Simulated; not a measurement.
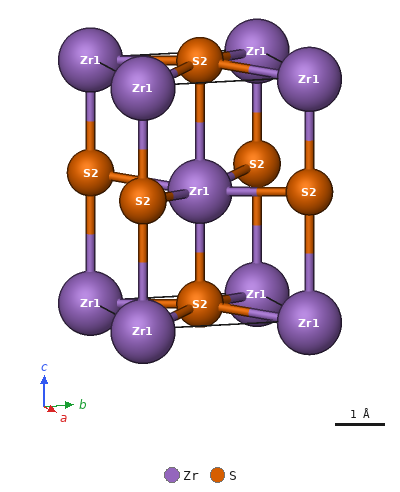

The structure as given in the input (ball-and-stick view of the cell 2 times as large as that of the calculation, set on its symmetry axes, seen slightly off an axis; atoms are numbered from 1 in the order of the input).

# ZrS: a changed input and its effect

System: ZrS (I4mm, 2 atoms in the cell).
Method of run A: DFT PBE, scalar-relativistic, plane waves, PAW, no spin polarisation.

The structure derives from an entry of the Crystallography Open Database. Text and figures count atoms from 1; the logs count them from 0 in places.

**The input, run A**
```yaml
crystal:
  lattice:
    - [0.0, 2.5489035981, 2.5489035981]
    - [2.5489035981, 0.0, 2.5489035981]
    - [2.5489035981, 2.5489035981, 0.0]
  atoms:
    - { symbol: Zr, position: [0.0096792759, 0.0096792759, -0.0096792759] }
    - { symbol: S, position: [0.4724587466, 0.4724587466, 0.5275412534] }
basis:
  ecutwfc: 420
kpoints:
  mp_grid: { grid: [14, 14, 14] }
hamiltonian:
  xc: pbe
scf:
  occupations: { method: gaussian, width: 0.15 }
output:
  forces: true
  stress: true
  eigenvalues: true
```

Command:
```bash
dft run input.yaml --threads 1 --pin off --max-ram 2048MiB --backend cpu --events-out ev --progress --plain --runs-dir out
```

Hardware: 1 thread of AMD EPYC (Zen 3), 32 GiB of memory available, shared host.

**Output, shortened to warnings, some set-up lines, iterations and results (run A)**
```
Basis set: ecut = 420 eV, 645 PW (Γ), exchange–correlation on 50×50×50 points (8 copies of the dense FFT grid, shifted against one another)
Symmetry: 8 space group operations
k-points: 244 of 2744 (time reversal used)
Initial density: superposition of atomic densities (neutral atoms: chi_scale 0, normalization atom), corrected by the library's trained network
[...]
SCF iter   1: F=—  HF=-5088.449874 eV  |F-HF|=—  |Δ(HF+E_count)|=         —  Δρ=2.22e-3  dr2=1.20e-3  ethr=1.77e-3  ⟨swp⟩=5.6  Hψ=40630  notcnv=0
SCF iter   2: F=—  HF=-5088.447457 eV  |F-HF|=—  |Δ(HF+E_count)|=   2.42e-3  Δρ=1.57e-3  dr2=9.50e-4  ethr=6.67e-6  ⟨swp⟩=2.2  Hψ=7433  notcnv=0
SCF iter   3: F=—  HF=-5088.447359 eV  |F-HF|=—  |Δ(HF+E_count)|=   9.80e-5  Δρ=6.70e-4  dr2=1.07e-4  ethr=5.28e-6  ⟨swp⟩=2.0  Hψ=5469  notcnv=0
SCF iter   4: F=—  HF=-5088.447337 eV  |F-HF|=—  |Δ(HF+E_count)|=   2.23e-5  Δρ=2.75e-4  dr2=1.71e-5  ethr=5.94e-7  ⟨swp⟩=2.1  Hψ=5513  notcnv=0
SCF iter   5: F=—  HF=-5088.447324 eV  |F-HF|=—  |Δ(HF+E_count)|=   1.26e-5  Δρ=5.69e-5  dr2=1.25e-6  ethr=9.51e-8  ⟨swp⟩=2.1  Hψ=5544  notcnv=0
SCF iter   6: F=-5088.447324 eV  HF=-5088.447324 eV  |F-HF|=3.40e-8  |Δ(HF+E_count)|=   3.32e-7  Δρ=1.22e-5  dr2=5.99e-8  ethr=5.56e-10  ⟨swp⟩=6.0  Hψ=20401  notcnv=0
SCF 1 converged in 6 iterations: F = -5088.447324 eV  dr2 = 5.99e-8
SCF converged after 6 iterations
Free energy (F): -5088.447324 eV
Harris-Foulkes:  -5088.447324 eV  (|F-HF|=3.40e-8)
Internal energy: -5088.431272 eV  (E = F + TS)
E sigma→0 (E₀):  -5088.439298 eV
Entropy (-TS):   -0.016052 eV (-8.026 meV/atom)
Fermi energy:    16.032891 eV
--- Per-component energies (eV) ---
  E_band       = -46.762036
  E_kinetic    = 450.561395
  E_local      = -653.327701  (includes V_loc(G=0)·N_el)
  E_nonlocal   = 107.891621
  E_hartree    = 208.966003
  E_xc         = -263.069985
  E_vxc        = -284.302025  (∫ρ·V_xc dr)
  E_paw        = -3554.661893  (= ΣΔE_a)
  E_vpaw       = -85.521956  (= ΣTr[D̂ρ^β])
  E_aug_tail   = 0.000026  (compensation charges beyond the density's cutoff)
  E_ewald      = -1384.790738
  E_smearing   = -0.016052  (= −TS)
  E_closure    = 0.000000  (closes the sum)
  Σ components = -5088.447324   (vs F -5088.447324, Δ=0.00e0)
--- Forces (eV/Å), atoms counted from 1 ---
  atom   1  Zr     0.00000000     0.00000000    -1.72206544
  atom   2  S     -0.00000000     0.00000000     1.72215965
  max |Σ_I F_I| component: 9.42e-5 eV/Å
--- Stress (GPa, compression-positive) ---
       11.148073       0.000000       0.000000
        0.000000      11.148073       0.000000
        0.000000      -0.000000      22.464735
  P = ⅓ Tr σ = 14.9203 GPa (149.203 kbar)
```

The input of run B differs as follows (lines with − go, lines with + come):
```diff
-  occupations: { method: gaussian, width: 0.15 }
+  occupations: { method: tetrahedron_uncorrected }
```

What does this change do to the results?

The total energy of run B is 18.5 meV per atom higher, which measures the change of settings and not a stability. The pressure goes from 14.92 to 15.14 GPa. The largest force goes from 1.722 to 1.643 eV/Å. The number of SCF iterations is the same.

**Output, shortened to warnings, some set-up lines, iterations and results (run B)**
```
Basis set: ecut = 420 eV, 645 PW (Γ), exchange–correlation on 50×50×50 points (8 copies of the dense FFT grid, shifted against one another)
Symmetry: 8 space group operations
k-points: 244 of 2744 (time reversal used)
Initial density: superposition of atomic densities (neutral atoms: chi_scale 0, normalization atom), corrected by the library's trained network
[...]
SCF iter   1: F=—  HF=-5088.405219 eV  |F-HF|=—  |Δ(HF+E_count)|=         —  Δρ=2.46e-3  dr2=1.63e-3  ethr=1.77e-3  ⟨swp⟩=6.2  Hψ=41652  notcnv=0
SCF iter   2: F=—  HF=-5088.402268 eV  |F-HF|=—  |Δ(HF+E_count)|=   2.95e-3  Δρ=1.50e-3  dr2=7.62e-4  ethr=9.04e-6  ⟨swp⟩=2.2  Hψ=8448  notcnv=0  defer=690
SCF iter   3: F=—  HF=-5088.402333 eV  |F-HF|=—  |Δ(HF+E_count)|=   6.55e-5  Δρ=8.65e-4  dr2=2.75e-4  ethr=4.23e-6  ⟨swp⟩=2.1  Hψ=6709  notcnv=0  defer=690
SCF iter   4: F=—  HF=-5088.402226 eV  |F-HF|=—  |Δ(HF+E_count)|=   1.07e-4  Δρ=2.52e-4  dr2=1.60e-5  ethr=1.53e-6  ⟨swp⟩=2.4  Hψ=6054  notcnv=0  defer=690
SCF iter   5: F=—  HF=-5088.402214 eV  |F-HF|=—  |Δ(HF+E_count)|=   1.18e-5  Δρ=9.57e-5  dr2=4.68e-6  ethr=8.88e-8  ⟨swp⟩=2.2  Hψ=6968  notcnv=0  defer=690
SCF iter   6: F=-5088.402212 eV  HF=-5088.402212 eV  |F-HF|=2.91e-9  |Δ(HF+E_count)|=   1.62e-6  Δρ=1.39e-5  dr2=5.92e-8  ethr=5.56e-10  ⟨swp⟩=4.8  Hψ=20333  notcnv=0
SCF 1 converged in 6 iterations: F = -5088.402212 eV  dr2 = 5.92e-8
SCF converged after 6 iterations
Free energy (F): -5088.402212 eV
Harris-Foulkes:  -5088.402212 eV  (|F-HF|=2.91e-9)
Internal energy: -5088.402208 eV  (E = F + TS)
E sigma→0 (E₀):  -5088.402212 eV
Entropy (-TS):   -0.000005 eV (-0.002 meV/atom)
Fermi energy:    16.021269 eV
--- Per-component energies (eV) ---
  E_band       = -46.742798
  E_kinetic    = 450.592428
  E_local      = -653.327121  (includes V_loc(G=0)·N_el)
  E_nonlocal   = 107.902154
  E_hartree    = 208.957324
  E_xc         = -263.071973
  E_vxc        = -284.303649  (∫ρ·V_xc dr)
  E_paw        = -3554.664309  (= ΣΔE_a)
  E_vpaw       = -85.523244  (= ΣTr[D̂ρ^β])
  E_aug_tail   = 0.000026  (compensation charges beyond the density's cutoff)
  E_ewald      = -1384.790738
  E_smearing   = -0.000005  (= −TS)
  E_closure    = -0.000000  (closes the sum)
  Σ components = -5088.402212   (vs F -5088.402212, Δ=0.00e0)
--- Forces (eV/Å), atoms counted from 1 ---
  atom   1  Zr     0.00000000     0.00000000    -1.64282052
  atom   2  S     -0.00000000     0.00000000     1.64284003
  max |Σ_I F_I| component: 1.95e-5 eV/Å
--- Stress (GPa, compression-positive) ---
       11.345644       0.000000       0.000000
        0.000000      11.345644       0.000000
        0.000000       0.000000      22.714897
  P = ⅓ Tr σ = 15.1354 GPa (151.354 kbar)
```

**The two runs side by side**

| quantity | run A | run B |
| --- | --- | --- |
| outcome | converged | converged |
| free energy per atom (eV) | −2544.2237 | −2544.2011 |
| energy per atom, smearing taken to zero (eV) | −2544.2196 | −2544.2011 |
| gap on the mesh (eV) | 0.00 | 0.00 |
| pressure (GPa) | 14.92 | 15.14 |
| largest force (eV/Å) | 1.722 | 1.643 |
| SCF iterations | 6 | 6 |
| irreducible k-points | 244 | 244 |
| plane waves at Γ | 645 | 645 |
| wall time (shared host) | 11 s | 12 s |
